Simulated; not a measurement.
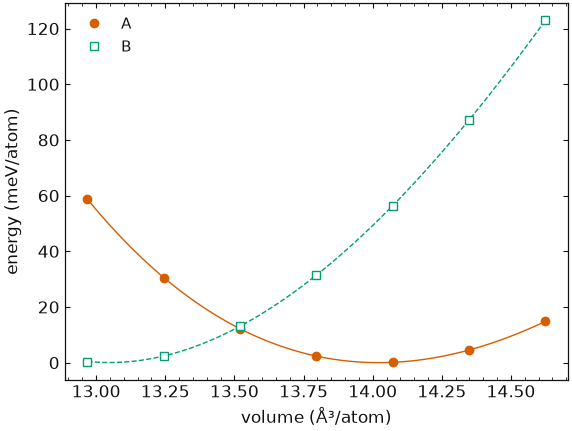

The figure compares two calculations of the energy against volume, each curve from its own zero. The first is for FePt, space group P4/mmm (No. 123).

The cell holds 2 atoms.

Method: plane-wave DFT, collinear spins; energies at scaled volumes of the given cell, shape and fractions fixed, counted from the fit's minimum, third-order Birch-Murnaghan fit. Level: PBE, collinear spin.

```
       setting        value
        k mesh      10×10×7
   occupations  Fermi–Dirac
smearing width      0.05 eV
    potentials   built-in PAW
   wave cutoff       420 eV
density cutoff      1680 eV
```

In the second, the level changes from PBE to LDA.

Which of A and B is the second calculation, and what did the change do?

Answer. B. The equilibrium volume falls from 14.02 to 13.05 Å³/atom (−6.9 %) and the bulk modulus rises from 201 to 264 GPa (+31 %). As usual, the local density approximation binds more tightly than this gradient-corrected functional.

For both, limits of the calculation: spin-orbit coupling left out, heavy elements; the atomic fractions, and in a volume scan the shape, are frozen while scaling, which makes layered, chain and framework solids too stiff.

V0 and the bulk modulus come from third-order Birch–Murnaghan fits.

Wall-clock times with 2 atoms in the input: PBE single point (7 runs), 4.1 to 4.8 s each; LDA single point (7 runs), 3.9 to 4.8 s each; PBE equation of state, 30 s; LDA equation of state, 31 s. They ran on 2 threads of Arm Neoverse V2. Each time covers all that its run computed. The hosts were shared, and the program was a development build.
